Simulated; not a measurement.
## Single-point calculation of TiSi (part 2 of 2)

Continued. System: TiSi (slab, 24 atoms in the cell). Method: DFT PBE, scalar-relativistic, plane waves, PAW, no spin polarisation; cutoff 420 eV, 10×5×1 k-mesh, Gaussian smearing of 0.1 eV. The structure derives from an entry of the Crystallography Open Database. It belongs to a series of runs on one base structure; here: (0 0 1) slab cut from the bulk.

Geometry of the input (Å; fractional positions):
```
3.6297  0.0000  0.0000
0.0000  7.6277  0.0000
0.0000  0.0000  27.6712
Si 0.0000  0.2500  0.2710
Si 0.0000  0.7500  0.2710
Ti 0.0000  0.5000  0.3474
Ti 0.0000  0.0000  0.3474
Si 0.5000  0.7500  0.3474
Si 0.5000  0.2500  0.3474
Ti 0.5000  0.5000  0.4237
Ti 0.5000  0.0000  0.4237
Si 0.0000  0.2500  0.4237
Si 0.0000  0.7500  0.4237
Ti 0.0000  0.5000  0.5000
Ti 0.0000  0.0000  0.5000
Si 0.5000  0.7500  0.5000
Si 0.5000  0.2500  0.5000
Ti 0.5000  0.5000  0.5763
Ti 0.5000  0.0000  0.5763
Si 0.0000  0.2500  0.5763
Si 0.0000  0.7500  0.5763
Ti 0.0000  0.5000  0.6526
Ti 0.0000  0.0000  0.6526
Si 0.5000  0.7500  0.6526
Si 0.5000  0.2500  0.6526
Ti 0.5000  0.5000  0.7290
Ti 0.5000  0.0000  0.7290
```

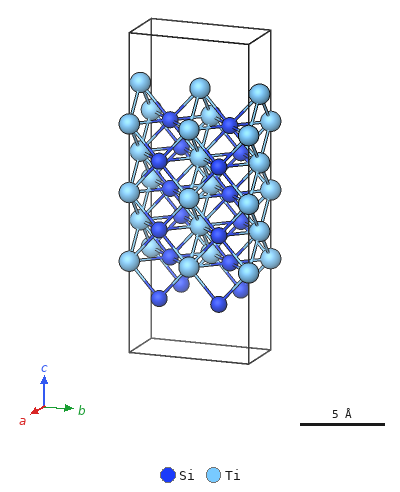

Figure 1. The structure as given in the input (ball-and-stick view of the cell of the calculation, with the vacuum cut short, seen slightly off an axis). An atom can appear more than once, as a periodic image.

**Output, continued**
```
--- Forces (eV/Å), atoms counted from 1 ---
  atom   1  Si    -0.00000000     0.00000000     1.94849871
  atom   2  Si    -0.00000000     0.00000000     1.94849871
  atom   3  Ti     0.00000000     0.00000000    -1.36176420
  atom   4  Ti     0.00000000     0.00000000    -1.36176420
  atom   5  Si     0.00000000     0.00000000    -0.38929429
  atom   6  Si     0.00000000     0.00000000    -0.38929429
  atom   7  Ti    -0.00000000     0.00000000    -0.37266497
  atom   8  Ti     0.00000000     0.00000000    -0.37266497
  atom   9  Si     0.00000000     0.00000000     0.12670114
  atom  10  Si     0.00000000     0.00000000     0.12670114
  atom  11  Ti     0.00000000    -0.00000000     0.00448943
  atom  12  Ti     0.00000000    -0.00000000     0.00448943
  atom  13  Si     0.00000000     0.00000000     0.05157637
  atom  14  Si     0.00000000     0.00000000     0.05157637
  atom  15  Ti     0.00000000     0.00000000     0.04543446
  atom  16  Ti     0.00000000     0.00000000     0.04543446
  atom  17  Si     0.00000000     0.00000000     0.09242966
  atom  18  Si    -0.00000000     0.00000000     0.09242966
  atom  19  Ti     0.00000000    -0.00000000     0.55814912
  atom  20  Ti     0.00000000    -0.00000000     0.55814912
  atom  21  Si     0.00000000     0.00000000     0.49831269
  atom  22  Si    -0.00000000     0.00000000     0.49831269
  atom  23  Ti     0.00000000     0.00000000    -1.20184498
  atom  24  Ti     0.00000000     0.00000000    -1.20184498
  max |Σ_I F_I| component: 4.63e-5 eV/Å
--- Stress (GPa, compression-positive) ---
       -1.491987       0.000000      -0.000000
        0.000000      -2.447691       0.000000
        0.000000       0.000000      -3.049021
  P = ⅓ Tr σ = -2.3296 GPa (-23.296 kbar)
--- Band table (eV; the first three rows and the last of 18) ---
  k-point 0: bands = ["-53.2866", "-53.2856", "-52.8632", "-52.8618", "-52.5796", "-52.5779", "-52.5032", "-52.5016", "-52.4362", "-52.4348", "-52.4252", "-52.4238", "-29.6299", "-29.6097", "-29.5903", "-29.5881", "-29.4572", "-29.4557", "-29.2207", "-29.1878", "-29.1716", "-29.1680", "-29.1280", "-29.1252", "-29.0209", "-28.9827", "-28.9783", "-28.9740", "-28.9550", "-28.9300", "-28.9267", "-28.9203", "-28.8904", "-28.8710", "-28.8614", "-28.8439", "-28.7885", "-28.7857", "-28.7815", "-28.7777", "-28.6580", "-28.6557", "-28.5993", "-28.5974", "-28.5859", "-28.5832", "-28.4997", "-28.4979", "-7.3972", "-6.6877", "-6.1123", "-5.6108", "-5.5426", "-4.6523", "-4.3488", "-3.5792", "-2.9935", "-2.3035", "-2.1419", "-1.7538", "-1.4249", "-0.5556", "-0.4878", "0.1831", "0.3391", "0.4622", "0.9232", "0.9331", "1.2311", "1.4759", "1.8252", "1.9072", "2.2677", "2.2702", "2.2969", "2.3151", "2.3440", "2.3651", "2.4946", "2.7041", "2.8437", "2.8611", "2.9058", "3.0124", "3.0268", "3.1010", "3.2432", "3.3492", "3.4078", "3.5181", "3.6921", "3.7422", "3.8560", "3.8907", "3.9526", "4.1233", "4.1660", "4.1916", "4.2434", "4.2729", "4.4910", "4.4926", "4.5719", "4.6328", "4.6453", "4.7612", "4.8362", "4.9459", "5.0373", "5.0961", "5.2080", "5.2322", "5.3380", "5.3991", "5.4783", "5.5027", "5.6250", "5.7053", "5.7212", "5.7433"]
  k-point 1: bands = ["-53.2865", "-53.2857", "-52.8631", "-52.8619", "-52.5794", "-52.5781", "-52.5030", "-52.5018", "-52.4361", "-52.4349", "-52.4250", "-52.4240", "-29.6280", "-29.6116", "-29.5901", "-29.5883", "-29.4570", "-29.4558", "-29.2175", "-29.1909", "-29.1713", "-29.1683", "-29.1277", "-29.1255", "-29.0173", "-28.9863", "-28.9779", "-28.9744", "-28.9517", "-28.9297", "-28.9270", "-28.9236", "-28.8877", "-28.8684", "-28.8641", "-28.8465", "-28.7882", "-28.7860", "-28.7811", "-28.7781", "-28.6577", "-28.6559", "-28.5991", "-28.5976", "-28.5857", "-28.5835", "-28.4995", "-28.4981", "-7.3058", "-6.6040", "-6.2869", "-5.6923", "-5.5381", "-4.7718", "-4.2880", "-3.6706", "-2.9373", "-2.3839", "-1.8270", "-1.6817", "-1.1568", "-0.7797", "-0.2400", "0.2650", "0.4187", "0.4816", "1.0176", "1.0382", "1.0608", "1.1573", "1.4821", "1.5646", "1.7436", "2.0222", "2.3119", "2.4198", "2.5077", "2.5629", "2.6976", "2.7365", "2.8395", "2.9476", "2.9675", "3.0882", "3.1521", "3.1757", "3.2079", "3.3077", "3.4810", "3.5178", "3.6932", "3.7913", "3.8124", "3.8138", "3.9949", "4.0941", "4.3233", "4.3677", "4.4259", "4.4372", "4.5077", "4.5575", "4.5990", "4.6400", "4.6428", "4.6993", "4.7813", "4.8014", "4.8991", "4.9646", "5.0771", "5.0885", "5.2299", "5.2354", "5.3748", "5.3750", "5.3862", "5.6454", "5.6946", "5.7352"]
  k-point 2: bands = ["-53.2863", "-53.2859", "-52.8627", "-52.8623", "-52.5790", "-52.5785", "-52.5026", "-52.5022", "-52.4357", "-52.4353", "-52.4247", "-52.4243", "-29.6229", "-29.6167", "-29.5895", "-29.5889", "-29.4567", "-29.4562", "-29.2093", "-29.1992", "-29.1704", "-29.1692", "-29.1270", "-29.1262", "-29.0077", "-28.9959", "-28.9768", "-28.9755", "-28.9431", "-28.9323", "-28.9288", "-28.9278", "-28.8804", "-28.8714", "-28.8617", "-28.8533", "-28.7875", "-28.7866", "-28.7802", "-28.7790", "-28.6572", "-28.6565", "-28.5986", "-28.5981", "-28.5850", "-28.5842", "-28.4991", "-28.4985", "-7.0459", "-6.6677", "-6.3670", "-6.0269", "-5.3342", "-5.0466", "-4.1192", "-3.8863", "-2.7824", "-2.5730", "-1.4745", "-1.1725", "-1.0320", "-0.4260", "-0.0312", "0.1751", "0.2922", "0.4345", "0.5407", "0.9178", "0.9606", "1.2967", "1.3142", "1.3178", "1.6970", "1.7448", "1.8254", "2.2377", "2.3784", "2.4272", "2.6348", "2.9361", "2.9931", "3.1100", "3.1490", "3.2321", "3.3243", "3.4881", "3.5645", "3.6331", "3.6712", "3.6987", "3.7377", "3.7551", "3.7747", "3.8480", "3.8668", "3.9879", "3.9937", "4.0469", "4.2005", "4.3351", "4.4979", "4.6291", "4.6403", "4.6708", "4.6708", "4.7289", "4.7596", "4.8738", "4.9979", "5.0029", "5.0421", "5.0566", "5.1177", "5.2344", "5.2693", "5.3401", "5.3717", "5.5049", "5.5056", "5.6547"]
  k-point 17: bands = ["-53.2829", "-53.2826", "-52.8573", "-52.8569", "-52.5524", "-52.5519", "-52.4923", "-52.4919", "-52.4550", "-52.4546", "-52.4360", "-52.4356", "-29.6187", "-29.6127", "-29.5930", "-29.5923", "-29.5024", "-29.5018", "-29.1985", "-29.1971", "-29.1954", "-29.1896", "-29.1848", "-29.1834", "-29.0238", "-29.0220", "-29.0167", "-29.0148", "-28.9728", "-28.9634", "-28.9137", "-28.9129", "-28.9043", "-28.9034", "-28.8729", "-28.8643", "-28.8201", "-28.8186", "-28.8138", "-28.8124", "-28.6229", "-28.6220", "-28.6013", "-28.6006", "-28.5178", "-28.5171", "-28.5117", "-28.5111", "-4.5563", "-4.5126", "-4.4054", "-4.3524", "-4.0642", "-4.0188", "-3.9049", "-3.8061", "-3.5343", "-3.4974", "-2.7464", "-2.5336", "-1.2108", "-1.0492", "-0.8631", "-0.7202", "0.0740", "0.2681", "0.2850", "0.5008", "0.7882", "0.8746", "1.1534", "1.1541", "1.1754", "1.2133", "1.2565", "1.2731", "1.5685", "1.5717", "1.7020", "1.7412", "1.7480", "2.0128", "2.6174", "2.6587", "2.9271", "3.0846", "3.1958", "3.2405", "3.2428", "3.3148", "3.5196", "3.5608", "3.8560", "3.9890", "3.9985", "4.0086", "4.0653", "4.1021", "4.1191", "4.3901", "4.4025", "4.4207", "4.4914", "4.6659", "4.8003", "4.9084", "4.9538", "4.9570", "5.0519", "5.3016", "5.4118", "5.5470", "5.6325", "5.6346", "5.7642", "5.8073", "5.8652", "5.9372", "5.9386", "5.9491"]
```

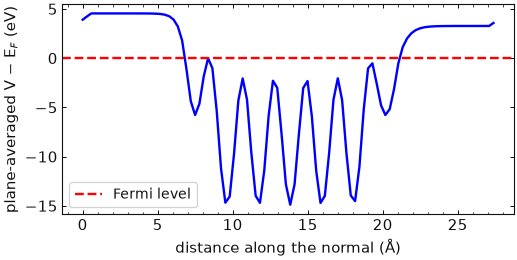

Figure 2. Plane average of the electrostatic potential energy of an electron across the cell, from the Fermi level. The vacuum level lies 3.28 eV above the Fermi level on the upper side and 4.55 eV on the lower.

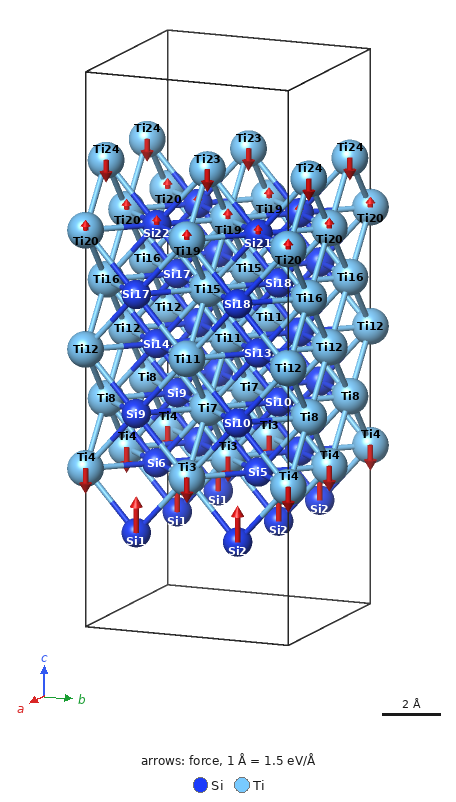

Figure 3. Forces on the atoms as red arrows (ball-and-stick view of the 2 × 1 repeat of the cell, with the vacuum cut short, seen slightly off an axis; atoms are numbered from 1 in the order of the input); the smallest are left out. The largest act on Si1, Si2 (1.95 eV/Å); Ti3, Ti4 (1.36 eV/Å); Ti23, Ti24 (1.20 eV/Å). The geometry is not a stationary point of this energy.

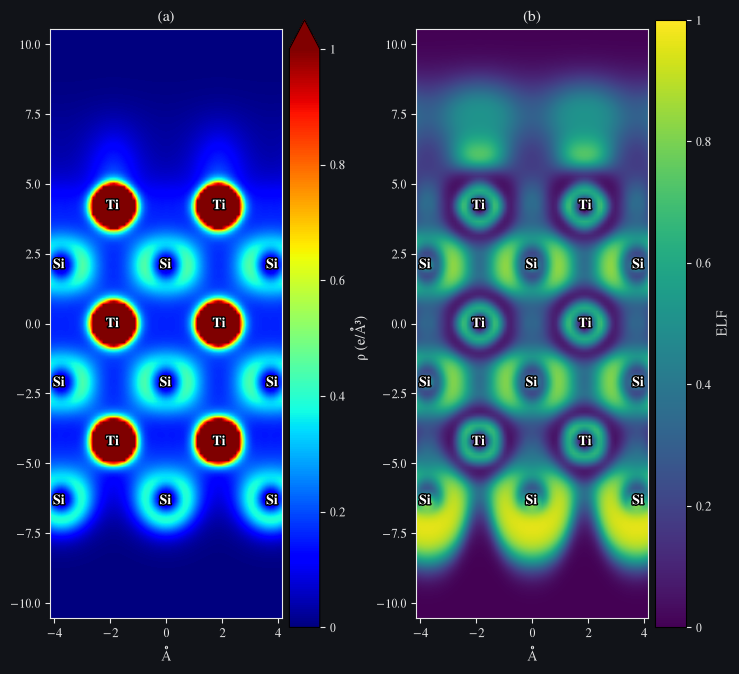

Figure 4. (a) valence pseudo-density; (b) ELF on the (100) plane of the calculation cell, a cut from vacuum to vacuum. Atoms in the plane: Si and Ti. Ti–Si (2.85 Å): the density is about 0.23 e/Å³ at the midpoint; the ELF is about 0.45 at the midpoint. The density dies away to nearly zero in the vacuum. The strong features right at Ti lie inside the PAW spheres (semicore, d or f shells) and say nothing about bonding. The fields are those of the smooth PAW valence density.

**Results in brief**

| quantity | value |
| --- | --- |
| outcome | converged |
| electrons treated | 192 |
| free energy | −37627.7232 eV |
| work function, top face | 3.28 eV |
| work function, bottom face | 4.55 eV |
| Fermi energy | 4.083 eV |
| gap on the k-point mesh | none (metallic) |
| work function (upper face) | 3.28 eV |
| largest force (length of the vector) | 1.948 eV/Å |
| wall time | 2.3 min (CPU time 4.7 min) |
| peak memory | 2 GiB |

The program warns: the structure was made exactly symmetric; the exchange-correlation potential is rough where the density is thin.

Hardware used: 2 threads of Arm Neoverse V2. The host was shared, and the program was a development build.
